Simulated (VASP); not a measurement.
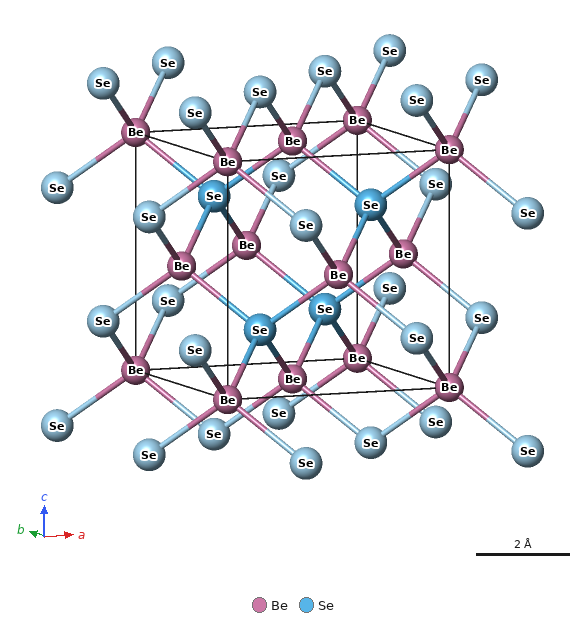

**Figure 1.** The structure (ball-and-stick view of the cell 4 times as large as that of the calculation, set on its symmetry axes, seen slightly off an axis; neighbours outside the cell are drawn fainter). Near neighbours in the crystal (not all of them lie inside the picture): Be has 4 Se at 2.24 Å; Se has 4 Be at 2.24 Å.

BeSe: dielectric calculation

- system: BeSe (F-43m, 2 atoms in the cell)
- method: Kohn-Sham DFT of a periodic cell, PBE, VASP PAW PBE potentials, recommended, no spin polarisation (VASP 6.6.1)

The structure derives from a Materials Project entry. It belongs to a series of runs on one base structure; here: electronic dielectric tensor.

**INCAR**
```
SYSTEM = BeSe
PREC = Accurate ; ENCUT = 520
EDIFF = 1E-8 ; ISMEAR = 0
SIGMA = 0.01 ; LREAL = .False.
LASPH = .True. ; NELM = 100
ALGO = Normal ; ISIF = 2
LWAVE = .False. ; LCHARG = .False.
GGA = PE ; LEPSILON = .True.
```

**KPOINTS**
```
Automatic mesh
0
Gamma
  9 9 9
  0 0 0
```

**POSCAR**
```
BeSe
1.0
    0.0000000000      2.5839687382      2.5839687382
    2.5839687382      0.0000000000      2.5839687382
    2.5839687382      2.5839687382      0.0000000000
Be Se
1 1
Direct
    0.0000000000      0.0000000000      0.0000000000
    0.7500000000      0.7500000000      0.7500000000
```

Machine: 1 thread of Intel Xeon (Emerald Rapids), 192 GiB of memory available, shared host.

Launch command:
```bash
cat potpaw_PBE.64/Be/POTCAR potpaw_PBE.64/Se/POTCAR > POTCAR
mpirun -np 1 vasp_std > vasp.out
```

**OSZICAR**
```
N       E                     dE             d eps       ncg     rms          rms(c)
DAV:   1     0.227465397675E+02    0.22747E+02   -0.37678E+03   560   0.827E+02
DAV:   2    -0.818308755030E+01   -0.30930E+02   -0.29702E+02   832   0.118E+02
DAV:   3    -0.896915400589E+01   -0.78607E+00   -0.78607E+00   656   0.246E+01
DAV:   4    -0.897172376737E+01   -0.25698E-02   -0.25698E-02   896   0.150E+00
DAV:   5    -0.897172675388E+01   -0.29865E-05   -0.29867E-05   680   0.329E-02    0.333E+00
DAV:   6    -0.888875503878E+01    0.82972E-01   -0.56979E-02   672   0.153E+00    0.208E+00
DAV:   7    -0.885777316989E+01    0.30982E-01   -0.10087E-01   760   0.206E+00    0.243E-01
DAV:   8    -0.885872262942E+01   -0.94946E-03   -0.16122E-03   592   0.319E-01    0.547E-02
DAV:   9    -0.885891909957E+01   -0.19647E-03   -0.24238E-04   728   0.123E-01    0.294E-02
DAV:  10    -0.885893413978E+01   -0.15040E-04   -0.25586E-05   680   0.350E-02    0.457E-03
[... 76 further cycles ...]
RMM:   2    -0.520025609417E+00   -0.23459E-02   -0.69592E-03  3250   0.479E-01    0.126E+00
RMM:   3    -0.496666422833E+00    0.23359E-01   -0.28969E-02  3254   0.986E-01    0.695E-01
RMM:   4    -0.521543431705E+00   -0.24877E-01   -0.27454E-02  3226   0.100E+00    0.146E-01
RMM:   5    -0.534789677841E+00   -0.13246E-01   -0.65070E-04  3302   0.214E-01    0.216E-02
RMM:   6    -0.534874061826E+00   -0.84384E-04   -0.64179E-06  3479   0.187E-02    0.111E-02
RMM:   7    -0.535339811856E+00   -0.46575E-03   -0.43295E-06  3311   0.183E-02    0.924E-04
RMM:   8    -0.535379727072E+00   -0.39915E-04   -0.11527E-07  3559   0.208E-03    0.285E-04
RMM:   9    -0.535371834877E+00    0.78922E-05   -0.10521E-08  3442   0.843E-04    0.838E-05
RMM:  10    -0.535372035269E+00   -0.20039E-06   -0.73026E-09  3164   0.145E-04    0.572E-05
RMM:  11    -0.535371870103E+00    0.16517E-06    0.12474E-10  2096   0.477E-05    0.422E-06
```

**Parts of OUTCAR**
```
SYSTEM = BeSe
   PREC = Accurate
   ENCUT = 520
   EDIFF = 1E-8
   ISMEAR = 0
   LREAL = .False.
   LASPH = .True.
   NELM = 100
   ISIF = 2
   GGA = PE
   LEPSILON = .True.

 ion  position               nearest neighbor table
   1  0.000  0.000  0.000-   2 2.24   2 2.24   2 2.24   2 2.24
   2  0.750  0.750  0.750-   1 2.24   1 2.24   1 2.24   1 2.24

  LATTYP: Found a face centered cubic cell.
 ALAT       =     5.1679374764

  Lattice vectors:

 A1 = (   0.0000000000,   2.5839687382,   2.5839687382)
 A2 = (   2.5839687382,   0.0000000000,   2.5839687382)
 A3 = (   2.5839687382,   2.5839687382,   0.0000000000)

Analysis of symmetry for initial positions (statically):
=====================================================================
 Subroutine PRICEL returns:
 Original cell was already a primitive cell.

 Routine SETGRP: Setting up the symmetry group for a
 face centered cubic supercell.

 Subroutine GETGRP returns: Found 24 space group operations
 (whereof 24 operations were pure point group operations)
 out of a pool of 48 trial point group operations.

The static configuration has the point symmetry T_d .

Analysis of symmetry for dynamics (positions and initial velocities):
=====================================================================
 Subroutine PRICEL returns:
 Original cell was already a primitive cell.

 Routine SETGRP: Setting up the symmetry group for a
 face centered cubic supercell.

 Subroutine GETGRP returns: Found 24 space group operations
 (whereof 24 operations were pure point group operations)
 out of a pool of 48 trial point group operations.

The dynamic configuration has the point symmetry T_d .

 Subroutine INISYM returns: Found 24 space group operations
 (whereof 24 operations are pure point group operations),
 and found     1 'primitive' translations

----------------------------------------------------------------------------------------

                                     Primitive cell

  volume of cell :      34.5058

  direct lattice vectors                    reciprocal lattice vectors
     0.000000000  2.583968738  2.583968738    -0.193500793  0.193500793  0.193500793
     2.583968738  0.000000000  2.583968738     0.193500793 -0.193500793  0.193500793
     2.583968738  2.583968738  0.000000000     0.193500793  0.193500793 -0.193500793

  length of vectors
     3.654283634  3.654283634  3.654283634     0.335153205  0.335153205  0.335153205

  position of ions in fractional coordinates (direct lattice)
     0.000000000  0.000000000  0.000000000
     0.750000000  0.750000000  0.750000000

  ion indices of the primitive-cell ions
   primitive index   ion index
                 1           1
                 2           2

----------------------------------------------------------------------------------------

 KPOINTS: Automatic mesh

Automatic generation of k-mesh.
 Grid dimensions read from file:
 generate k-points for:    9    9    9

 Generating k-lattice:

  Cartesian coordinates                     Fractional coordinates (reciprocal lattice)
    -0.021500088  0.021500088  0.021500088     0.111111111  0.000000000  0.000000000
     0.021500088 -0.021500088  0.021500088     0.000000000  0.111111111  0.000000000
     0.021500088  0.021500088 -0.021500088     0.000000000  0.000000000  0.111111111

  Length of vectors
     0.037239245  0.037239245  0.037239245

  Shift w.r.t. Gamma in fractional coordinates (k-lattice)
     0.000000000  0.000000000  0.000000000

 Subroutine IBZKPT returns following result:
 ===========================================

 Found     35 irreducible k-points:

 Following reciprocal coordinates:
            Coordinates               Weight
  0.000000  0.000000  0.000000      1.000000
  0.111111  0.000000  0.000000      8.000000
  0.222222  0.000000  0.000000      8.000000
  0.333333  0.000000  0.000000      8.000000
  0.444444  0.000000  0.000000      8.000000
  0.111111  0.111111  0.000000      6.000000
  0.222222  0.111111  0.000000     24.000000
  0.333333  0.111111  0.000000     24.000000
  0.444444  0.111111  0.000000     24.000000
 -0.444444  0.111111  0.000000     24.000000
 -0.333333  0.111111  0.000000     24.000000
 -0.222222  0.111111  0.000000     24.000000
 -0.111111  0.111111  0.000000     12.000000
  0.222222  0.222222  0.000000      6.000000
  0.333333  0.222222  0.000000     24.000000
  0.444444  0.222222  0.000000     24.000000
 -0.444444  0.222222  0.000000     24.000000
 -0.333333  0.222222  0.000000     24.000000
 -0.222222  0.222222  0.000000     12.000000
  0.333333  0.333333  0.000000      6.000000
  0.444444  0.333333  0.000000     24.000000
 -0.444444  0.333333  0.000000     24.000000
 -0.333333  0.333333  0.000000     12.000000
  0.444444  0.444444  0.000000      6.000000
 [... further k-points ...]
   k-points           NKPTS =     35   k-points in BZ     NKDIM =     35   number of bands    NBANDS=      8
   number of dos      NEDOS =    301   number of ions     NIONS =      2
   total plane-waves  NPLWV =  21952
   dimension x,y,z NGX =    28 NGY =   28 NGZ =   28
   dimension x,y,z NGXF=    56 NGYF=   56 NGZF=   56
   ions per type =               1   1
   NGX,Y,Z   is equivalent  to a cutoff of  12.74, 12.74, 12.74 a.u.
   NGXF,Y,Z  is equivalent  to a cutoff of  25.48, 25.48, 25.48 a.u.
 SYSTEM =  BeSe
   PREC   = accura    normal or accurate (medium, high low for compatibility)
   ISTART =      0    job   : 0-new  1-cont  2-samecut
   ICHARG =      2    charge: 1-file 2-atom 10-const
   ISPIN  =      1    spin polarized calculation?
   LNONCOLLINEAR =      F non collinear calculations
   LSORBIT =      F    spin-orbit coupling
   LASPH  =      T    aspherical Exc in radial PAW
   ENCUT  =  520.0 eV  38.22 Ry    6.18 a.u.   6.79  6.79  6.79*2*pi/ulx,y,z
   NELM   =    100;   NELMIN=  2; NELMDL= -5     # of ELM steps
   EDIFF  = 0.1E-07   stopping-criterion for ELM
   LREAL  =      F    real-space projection
   EDIFFG = 0.1E-06   stopping-criterion for IOM
   NSW    =      0    number of steps for IOM
   IBRION =     -1    ionic relax: 0-MD 1-quasi-New 2-CG
   NFREE  =      0    steps in history (QN), initial steepest desc. (CG)
   ISIF   =      2    stress and relaxation
   ISYM   =      2    0-nonsym 1-usesym 2-fastsym
   POTIM  = 0.5000    time-step for ionic-motion
   TEBEG  =    0.0;   TEEND  =   0.0 temperature during run
   PSTRESS=    0.0 pullay stress
   NELECT =       8.0000    total number of electrons
   NUPDOWN=      -1.0000    fix difference up-down
   EMIN   =  10.00;   EMAX   =-10.00  energy-range for DOS
   EFERMI =   0.00;   METHOD = LEGACY
   ISMEAR =     0;   SIGMA  =   0.01  broadening in eV -4-tet -1-fermi 0-gaus
   EFERMI_NEDOS =   21; number of points for ismear=-14 and -15
   IALGO  =     38    algorithm
   IMIX   =      4    mixing-type and parameters
     AMIX     =   0.40;   BMIX     =  1.00
     AMIX_MAG =   1.60;   BMIX_MAG =  1.00
  volume/ion in A,a.u.               =      17.25       116.43
  Fermi-wavevector in a.u.,A,eV,Ry     =   1.005713  1.900523 13.761741  1.011459
  Thomas-Fermi vector in A             =   2.138410
   LORBIT       =      0    0 simple, 1 ext, 2 COOP (PROOUT), +10 PAW based schemes
   GGA     = PE    functional components
   LHFCALC =     F    Hartree Fock is set to
   AEXX    =    0.0000 exact exchange contribution
   IVDW    =     0    specifies the selected vdW correction
   LEPSILON=     T    determine dielectric tensor
   LRPA    =     F    only Hartree local field effects (RPA)
 non-spin polarized calculation
 Gauss-broadening in eV      SIGMA  =   0.01
  energy-cutoff  :      520.00
  volume of cell :       34.51
 maximum number of plane-waves:       944
   NGX = 13   NGY = 13   NGZ = 13

--------------------------------------- Ionic step        1  -------------------------------------------

 number of electron       7.9999999 magnetization

 E-fermi :   3.2838     XC(G=0):  -9.3744     alpha+bet : -9.9111

 val. band max:        3.2278610036   @ k =   0.0000   0.0000   0.0000
 cond. band min:       5.9561719468   @ k =   0.4444   0.4444   0.0000
 fundamental gap:      2.7283109432
 Fermi energy:         3.2837616310

 k-point     1 :       0.0000    0.0000    0.0000
  band No.  band energies     occupation
      1     -10.4824      2.00000
      2       3.2279      2.00000
      3       3.2279      2.00000
      4       3.2279      2.00000
      5       7.4915      0.00000
      6       8.2391      0.00000
      7       8.2391      0.00000
      8       8.2391      0.00000

 k-point     2 :       0.1111    0.0000    0.0000
  band No.  band energies     occupation
      1     -10.3631      2.00000
      2       2.1530      2.00000
      3       3.0610      2.00000
      4       3.0610      2.00000
      5       7.7412      0.00000
      6       8.5179      0.00000
      7       8.5179      0.00000
      8       9.0844      0.00000

 k-point     3 :       0.2222    0.0000    0.0000
  band No.  band energies     occupation
      1     -10.0313      2.00000
      2       0.3144      2.00000
      3       2.7060      2.00000
      4       2.7060      2.00000
      5       7.6918      0.00000
      6       9.0294      0.00000
      7       9.0294      0.00000
      8      11.0048      0.00000

 k-point     4 :       0.3333    0.0000    0.0000
  band No.  band energies     occupation
      1      -9.5826      2.00000
      2      -1.2949      2.00000
      3       2.3792      2.00000
      4       2.3792      2.00000
      5       7.5872      0.00000
      6       9.2433      0.00000
      7       9.2433      0.00000
      8      12.6081      0.00000

 k-point     5 :       0.4444    0.0000    0.0000
  band No.  band energies     occupation
      1      -9.2270      2.00000
      2      -2.2594      2.00000
      3       2.1956      2.00000
      4       2.1956      2.00000
      5       7.5202      0.00000
      6       9.2061      0.00000
      7       9.2061      0.00000
      8      13.1640      0.00000

 [... the levels of 18 k-points are left out ...]

 k-point    24 :       0.4444    0.4444    0.0000
  band No.  band energies     occupation
      1      -8.7991      2.00000
      2      -1.6510      2.00000
      3       0.6729      2.00000
      4       0.6729      2.00000
      5       5.9562      0.00000
      6       7.5110      0.00000
      7      14.4760      0.00000
      8      14.4760      0.00000

 [... further k-points ...]

  FORCE on cell =-STRESS in cart. coord.  units (eV):
  Direction    XX          YY          ZZ          XY          YZ          ZX
  --------------------------------------------------------------------------------------
  -------------------------------------------------------------------------------------
  Total        0.1331814      0.1331814      0.1331814     -0.0000000     -0.0000000     -0.0000000
  in kB        6.1839014      6.1839014      6.1839014     -0.0000000     -0.0000000     -0.0000000
  external PRESSURE =       6.1839014 kB  Pullay stress =       0.0000000 kB

 VOLUME and BASIS-vectors are now :
 -----------------------------------------------------------------------------
  energy-cutoff  :      520.00
  volume of cell :       34.51
      direct lattice vectors                 reciprocal lattice vectors
     0.000000000  2.583968738  2.583968738    -0.193500793  0.193500793  0.193500793
     2.583968738  0.000000000  2.583968738     0.193500793 -0.193500793  0.193500793
     2.583968738  2.583968738  0.000000000     0.193500793  0.193500793 -0.193500793

 POSITION                                       TOTAL-FORCE (eV/Angst)
 -----------------------------------------------------------------------------------
      0.00000      0.00000      0.00000         0.000000      0.000000      0.000000
      3.87595      3.87595      3.87595        -0.000000     -0.000000     -0.000000
 -----------------------------------------------------------------------------------
    total drift:                               -0.000000     -0.000000     -0.000000

  FREE ENERGIE OF THE ION-ELECTRON SYSTEM (eV)
  ---------------------------------------------------
  free  energy   TOTEN  =        -8.8589362035 eV

  energy  without entropy=       -8.8589362035  energy(sigma->0) =       -8.85893620

 HEAD OF MICROSCOPIC STATIC DIELECTRIC TENSOR (INDEPENDENT PARTICLE, excluding Hartree and local field effects)
 ------------------------------------------------------
           6.454841    -0.000000    -0.000000
          -0.000000     6.454841     0.000000
           0.000000    -0.000000     6.454841
 ------------------------------------------------------

 Free energy of the ion-electron system (eV)
  ---------------------------------------------------
  ---------------------------------------------------
  free energy    TOTEN  =        -0.53537146 eV

  energy without entropy =       -0.53537146

------------------------ aborting loop because EDIFF is reached ----------------------------------------

--------------------------------------- Ionic step        2  -------------------------------------------

------------------------ aborting loop because EDIFF is reached ----------------------------------------

--------------------------------------- Ionic step        3  -------------------------------------------

 Free energy of the ion-electron system (eV)
  ---------------------------------------------------
  ---------------------------------------------------
  free energy    TOTEN  =        -0.53537187 eV

  energy without entropy =       -0.53537187

------------------------ aborting loop because EDIFF is reached ----------------------------------------

 PIEZOELECTRIC TENSOR FIELD DIRECTION 3  (e Angst)
 -----------------------------------------------------------------------------
    -0.00057  1.29597  0.00000           (  0.00000 -0.05005  0.00000)
     1.29597 -0.00057  0.00000           ( -0.05005  0.00000  0.00000)
     0.00000  0.00000 -0.00035           (  0.00000  0.00000  0.00000)

 PIEZOELECTRIC TENSOR FIELD DIRECTION 3  (C/m^2)
 -----------------------------------------------------------------------------
    -0.00026  0.60175  0.00000
     0.60175 -0.00026  0.00000
     0.00000  0.00000 -0.00016

 MACROSCOPIC STATIC DIELECTRIC TENSOR (including local field effects in DFT)
 ------------------------------------------------------
           6.040285     0.000000     0.000000
           0.000000     6.040285    -0.000000
           0.000000     0.000000     6.040285
 ------------------------------------------------------

 PIEZOELECTRIC TENSOR (including local field effects)  for field in x, y, z        (e  Angst)
          XX          YY          ZZ          XY          YZ          ZX
  --------------------------------------------------------------------------------
  x    -0.00000    -0.00000    -0.00000     0.00000     1.29901    -0.00000
  y     0.00000     0.00000    -0.00000     0.00000     0.00000     1.29901
  z    -0.00000     0.00000    -0.00000     1.29901     0.00000     0.00000

 PIEZOELECTRIC TENSOR (including local field effects)  for field in x, y, z        (C/m^2)
          XX          YY          ZZ          XY          YZ          ZX
  --------------------------------------------------------------------------------
  x    -0.00000    -0.00000    -0.00000     0.00000     0.60316    -0.00000
  y     0.00000     0.00000    -0.00000     0.00000     0.00000     0.60316
  z    -0.00000     0.00000    -0.00000     0.60316     0.00000     0.00000

 BORN EFFECTIVE CHARGES (including local field effects) (in |e|, cummulative output)
 ---------------------------------------------------------------------------------
 ion    1
    1     1.56089     0.00000     0.00000
    2     0.00000     1.56089     0.00000
    3     0.00000     0.00000     1.56089
 ion    2
    1    -1.56089     0.00000     0.00000
    2    -0.00000    -1.56089     0.00000
    3     0.00000     0.00000    -1.56089
```

**CONTCAR**
```
BeSe
   1.00000000000000
     0.0000000000000000    2.5839687381999998    2.5839687381999998
     2.5839687381999998    0.0000000000000000    2.5839687381999998
     2.5839687381999998    2.5839687381999998    0.0000000000000000
  Be              Se
     1     1
Direct
     0.0000000000000000    0.0000000000000000    0.0000000000000000
     0.7500000000000000    0.7500000000000000    0.7500000000000000

  0.00000000E+00  0.00000000E+00  0.00000000E+00
  0.00000000E+00  0.00000000E+00  0.00000000E+00
```

**Summary**

```csv
quantity,value
outcome,converged
space group (tolerance 0.01 Å),F-43m (216)
electrons treated,8
Fermi energy of the self-consistent step,3.284 eV
gap on the k-point mesh,2.73 eV
"ε∞ (xx, yy, zz)","6.04, 6.04, 6.04"
wall time,87 s
peak memory,0.24 GiB
```
